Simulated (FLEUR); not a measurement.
**A series of single points on NaF**

System: NaF (2 atoms in the cell).
Method: Kohn-Sham DFT of a periodic cell, PBEsol, all-electron, no spin polarisation (FLEUR MaX-R8.1 (later development tree)).

The 7 runs differ only in the geometry, by an even scaling of the cell at fixed fractional positions. The structure derives from an entry of the Crystallography Open Database.

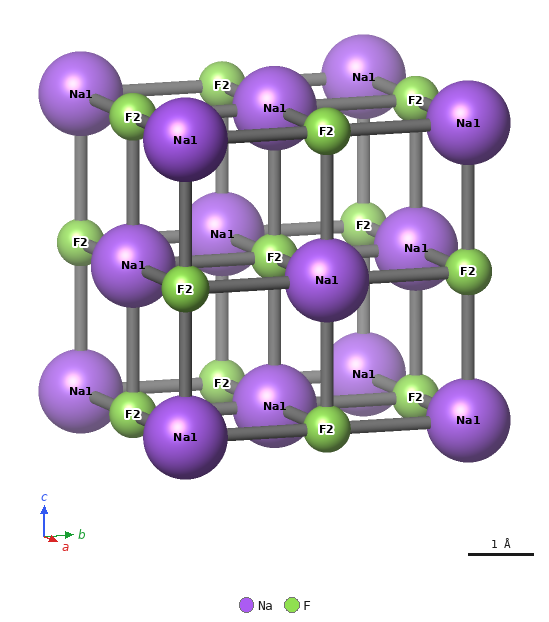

Figure 1. The structure of run 4 (ball-and-stick view of the cell 4 times as large as that of the calculation, set on its symmetry axes, seen slightly off an axis; atoms are numbered from 1 in the order of the input). An atom can appear more than once, as a periodic image.

### Input of run 4
```
<?xml version="1.0" encoding="UTF-8" standalone="no"?>
<fleurInput fleurInputVersion="0.39">
   <comment>
      NaF                                                                                                 
   </comment>
   <calculationSetup>
      <cutoffs Kmax="4.64" Gmax="14.4" GmaxXC="14.4" numbands="0"/>
      <scfLoop itmax="60" minDistance="0.00001" maxIterBroyd="15" imix="Anderson" alpha="0.05" precondParam="0.0" spinf="2.0" sdNocoIR="T"/>
      <coreElectrons ctail="T" frcor="F" kcrel="0" coretail_lmax="0"/>
      <xcFunctional name="PBEs" relativisticCorrections="F"/>
      <magnetism jspins="1"/>
      <soc l_soc="F" theta="0.0" phi="0.0" spav="F"/>
      <expertModes spex="0" secvar="F"/>
      <geometryOptimization l_f="F" forcealpha="1.0" forcemix="BFGS" epsdisp="0.00001" epsforce="0.00001"/>
      <ldaU l_linMix="F" mixParam="0.05" spinf="1.0"/>
   </calculationSetup>
   <cell>
      <bzIntegration valenceElectrons="16.0" mode="hist" fermiSmearingEnergy="0.00183747">
         <kPointListSelection listName="default-1"/>
         <!-- k-points included here -->
         <xi:include xmlns:xi="http://www.w3.org/2001/XInclude" href="kpts.xml"> </xi:include>
      </bzIntegration>
      <!-- symmetry operations included here -->
      <xi:include xmlns:xi="http://www.w3.org/2001/XInclude" href="sym.xml"> </xi:include>
      <bulkLattice scale="1.0">
         <bravaisMatrix>
            <row-1>    0.0000000000000000     4.3841646090719992     4.3841646090719992</row-1>
            <row-2>    4.3841646090719992     0.0000000000000000     4.3841646090719992</row-2>
            <row-3>    4.3841646090719992     4.3841646090719992     0.0000000000000000</row-3>
         </bravaisMatrix>
      </bulkLattice>
   </cell>
   <atomSpecies>
      <species name="Sodium (Na)" element="Na" atomicNumber="11">
         <mtSphere radius="2.11" gridPoints="721" logIncrement="0.016"/>
         <atomicCutoffs lmax="9" lnonsphr="9"/>
         <electronConfig flipSpins="F">
            <coreConfig>(1s1/2)</coreConfig>
            <valenceConfig>(2s1/2) (2p1/2) (2p3/2) (3s1/2)</valenceConfig>
            <stateOccupation state="(3s1/2)" spinUp="0.500000" spinDown="0.500000"/>
         </electronConfig>
         <energyParameters s="3" p="2" d="3" f="4"/>
         <lo type="SCLO" l="0" n="2" eDeriv="0"/>
         <lo type="HELO" l="1" n="3" eDeriv="0"/>
         <lo type="HELO" l="1" n="3" eDeriv="1"/>
         <lo type="SCLO" l="2" n="3" eDeriv="2"/>
         <lo type="SCLO" l="3" n="4" eDeriv="2"/>
      </species>
      <species name="Fluorine (F)" element="F" atomicNumber="9">
         <mtSphere radius="1.83" gridPoints="625" logIncrement="0.017"/>
         <atomicCutoffs lmax="8" lnonsphr="8"/>
         <electronConfig flipSpins="F">
            <coreConfig>(1s1/2)</coreConfig>
            <valenceConfig>(2s1/2) (2p1/2) (2p3/2)</valenceConfig>
            <stateOccupation state="(2p1/2)" spinUp="0.833333" spinDown="0.833333"/>
            <stateOccupation state="(2p3/2)" spinUp="1.666667" spinDown="1.666667"/>
         </electronConfig>
         <energyParameters s="2" p="2" d="3" f="4"/>
         <lo type="SCLO" l="0" n="2" eDeriv="2"/>
         <lo type="SCLO" l="1" n="2" eDeriv="2"/>
         <lo type="SCLO" l="2" n="3" eDeriv="2"/>
      </species>
   </atomSpecies>
   <atomGroups>
      <atomGroup species="Sodium (Na)">
         <relPos label="                   1">.0000000000 .0000000000 .0000000000</relPos>
         <force calculate="T" relaxXYZ="TTT"/>
      </atomGroup>
      <atomGroup species="Fluorine (F)">
         <relPos label="                   2">1.000/2.000 1.000/2.000 1.000/2.000</relPos>
         <force calculate="T" relaxXYZ="TTT"/>
      </atomGroup>
   </atomGroups>
   <output dos="F" band="F" slice="F">
      <checks vchk="F" cdinf="F"/>
      <bandDOS minEnergy="-.5*Htr" maxEnergy="0.5*Htr" sigma="0.015" storeEVData="T"/>
      <vacuumDOS vacdos="F" integ="F" star="F" nstars="0" locx1="0.0" locy1="0.0" locx2="0.0" locy2="0.0" nstm="0" tworkf="0.0"/>
      <unfoldingBand unfoldBand="F" supercellX="1" supercellY="1" supercellZ="1"/>
      <plotting iplot="0" polar="F">
         <plot TwoD="T" vec1="  1.0  0.0  0.0" vec2="  0.0  1.0  0.0" vec3="  0.0  0.0  1.0" zero="  0.0  0.0  0.0" file="plot"/>
      </plotting>
      <chargeDensitySlicing numkpt="0" minEigenval="0.0" maxEigenval="0.0" nnne="0" pallst="F"/>
      <specialOutput eonly="F"/>
      <moessbauerParams electricFieldGradient="T" isomerShift="T" coreHyperfine="T" valenceHyperfine="T"/>
      <magneticCircularDichroism mcd="F" energyLo="-10.0" energyUp="0.0"/>
   </output>
  <!-- We include the file relax.xml here to enable relaxations (see documentation) -->
  <xi:include xmlns:xi="http://www.w3.org/2001/XInclude" href="relax.xml"> <xi:fallback/> </xi:include>
</fleurInput>
```

Command:
```bash
inpgen -f crystal.txt -profile fastHighL; fleur_MPI
```

Run 6 has the same physical settings and fractional positions; its lattice vectors (Å) are:
```
   0.000000    2.350530    2.350530
   2.350530    0.000000    2.350530
   2.350530    2.350530    0.000000
```

### Results, with one run withheld

```csv
run,volume per atom (Å³),"free energy per atom, from the lowest run given (meV)",gap on the mesh (eV)
1,11.738,5.84,6.48
2,11.988,2.12,6.37
3,12.237,0.22,6.26
4,12.487,0.00,6.15
5,12.737,1.23,6.05
6,12.987,?,?
7,13.236,7.46,5.86
```

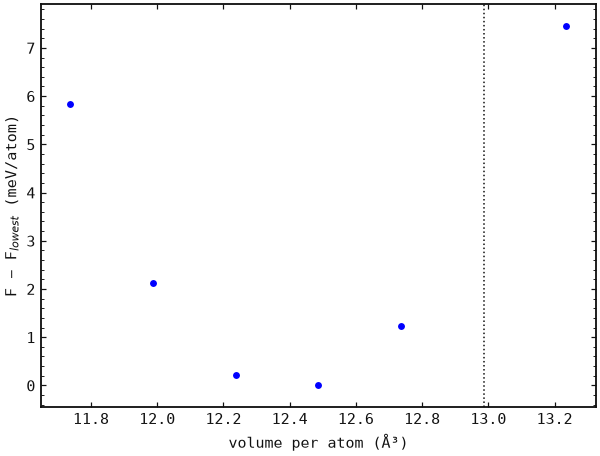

Figure 2. Free energy per atom of the runs given; the dotted line marks run 6.

Fit the runs given and predict run 6.

A cubic polynomial in V^(−2/3) (the Birch–Murnaghan form), fitted to the 6 runs given, misses them by at most 0.01 meV per atom. With x = V^(−2/3) − 0.18678 Å⁻², it reads F = −0.095672 + 27.099 x + 1.2151e+05 x² + 2.4417e+05 x³ (meV per atom). At run 6 it gives 3.77 meV per atom, and the run itself gives 3.74. The fit has its minimum at 12.399 Å³ per atom, where V d²F/dV² gives 48.6 GPa: the bulk modulus at this level, since symmetry fixes the shape and the positions. The gap on the mesh goes, without turning, from 6.48 eV in run 1 to 5.86 eV in run 7; run 6 has 5.96 eV. These are gaps of this functional on this mesh, which can miss the band edges; they aren't the measured gap.

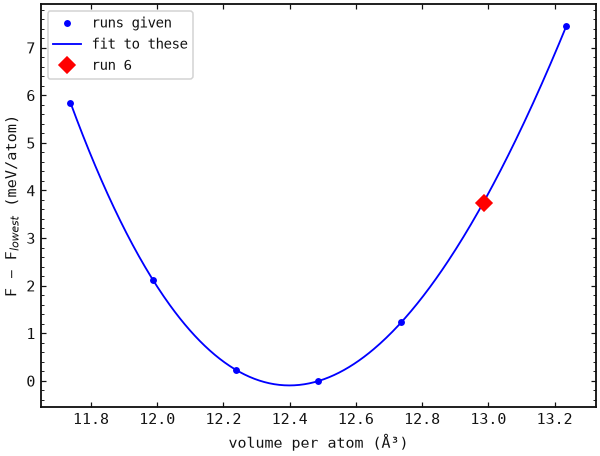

Figure 3. The fit and the withheld run.

### Output (run 6)
```
Welcome to FLEUR        (www.flapw.de)
      MaX-Release 8.1          (www.max-centre.eu)

 ========== k-point set info ==========
 Selected k-point list: default-1
 k-point list type: mesh
 10 x 10 x 10
 Number of k points: 47

 ------------Calculation Setup---------------------------
 Number of MPI-tasks      :            1
 Number of PE/node        :            1
 Number of OMP-threads    :            1
 Most efficient MPI parallelization for:
           1          47
 Additional eigenvalue parallelization possible
 Number of basis functions:          377
 Approximate size of matrices (H+S) per k-point:         0.002 GB
 --------------------------------------------------------

 Iteration:     1   Distance:      15.66846091 me/bohr^3

 Iteration:     2   Distance:      13.29145894 me/bohr^3

 Iteration:     3   Distance:       4.36717973 me/bohr^3

 Iteration:     4   Distance:       5.34346594 me/bohr^3

 Iteration:     5   Distance:       1.31172410 me/bohr^3

 Iteration:     6   Distance:       1.14027071 me/bohr^3

 Iteration:     7   Distance:       0.13558143 me/bohr^3

 Iteration:     8   Distance:       0.13277218 me/bohr^3

 Iteration:     9   Distance:       0.01037709 me/bohr^3

 Iteration:    10   Distance:       0.00122893 me/bohr^3

 Iteration:    11   Distance:       0.00117570 me/bohr^3

 Iteration:    12   Distance:       0.00011228 me/bohr^3

 Iteration:    13   Distance:       0.00003952 me/bohr^3

 Iteration:    14   Distance:       0.00001025 me/bohr^3

 Iteration:    15   Distance:       0.00001003 me/bohr^3

 Iteration:    16   Distance:       0.00000839 me/bohr^3

 ********************************************************************
 Run finished successfully
 Stop message:
   all done
 ********************************************************************
```

Wall times with 2 atoms in the input: PBEsol single point, 26 s; PBEsol equation of state (6 runs), 25 to 33 s each. They ran on one thread of Intel Xeon Platinum 8375C (Ice Lake). The times give a sense of scale, and aren't a controlled comparison. The hosts were shared with other jobs, which can slow a run.
